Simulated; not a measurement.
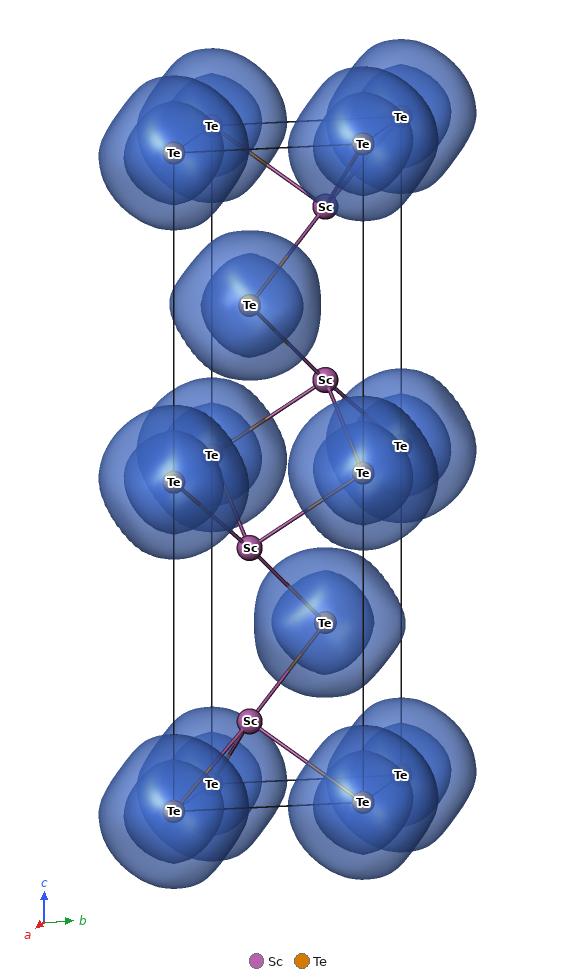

Figure 1: ScTe. Isosurface of the ELF at 0.55 (blue), seen slightly off an axis. Core shells and regions of very low density are left out. Sticks mark near contacts.

Space group P6₃/mmc; computed pressure about 2 GPa in this cell.

Theory: DFT PBE, scalar-relativistic, plane waves, PAW.

Input file:

```
crystal:
  lattice:
    - [4.0969002266, 0.0, 0.0]
    - [-2.0484501133, 3.548019673, 0.0]
    - [0.0, 0.0, 13.602]
  atoms:
    - { symbol: Sc, position: [0.3333333333, 0.6666666667, 0.6183] }
    - { symbol: Sc, position: [0.6666666667, 0.3333333333, 0.1183] }
    - { symbol: Sc, position: [0.3333333333, 0.6666666667, 0.8817] }
    - { symbol: Sc, position: [0.6666666667, 0.3333333333, 0.3817] }
    - { symbol: Te, position: [0.3333333333, 0.6666666667, 0.25] }
    - { symbol: Te, position: [0.6666666667, 0.3333333333, 0.75] }
    - { symbol: Te, position: [0.0, 0.0, 0.0] }
    - { symbol: Te, position: [0.0, 0.0, 0.5] }
basis:
  ecutwfc: 420
kpoints:
  mp_grid: { grid: [12, 12, 4] }
hamiltonian:
  xc: pbe
scf:
  occupations: { method: gaussian, width: 0.1 }
output:
  forces: true
  stress: true
  eigenvalues: true
  populations: true
  write_density: true
  write_potential: true
  elf: true
  volumetric_format: npy
```

Run with:

```sh
dft run input.yaml --threads 1 --pin off --max-ram 2560MiB --backend cpu --events-out ev --progress --plain --runs-dir out
```

Below, planes, directions and counts refer to the conventional cell (a = 4.10 Å, b = 4.10 Å, c = 13.60 Å, α = 90.00°, β = 90.00°, γ = 120.00°).

**What do the ELF domains correspond to?**

At this value the surface marks out four regions wrapped around Te (the valence shell of each), counted in one cell of 8 atoms. Any copies at cell faces, edges or corners count once.

Values along some short contacts:
Sc–Te (2.86 Å): the ELF peaks at about 0.65 in the valence shell of Te, 1.3 Å from its nucleus, and is about 0.50 at the midpoint. Sc–Te (2.97 Å): the ELF peaks at about 0.70 in the valence shell of Te, 1.3 Å from its nucleus, and is about 0.55 at the midpoint.

Run time: the PBE single point behind this (8 atoms in its input) took 43 s on one thread (processor not recorded). The program was a development build.
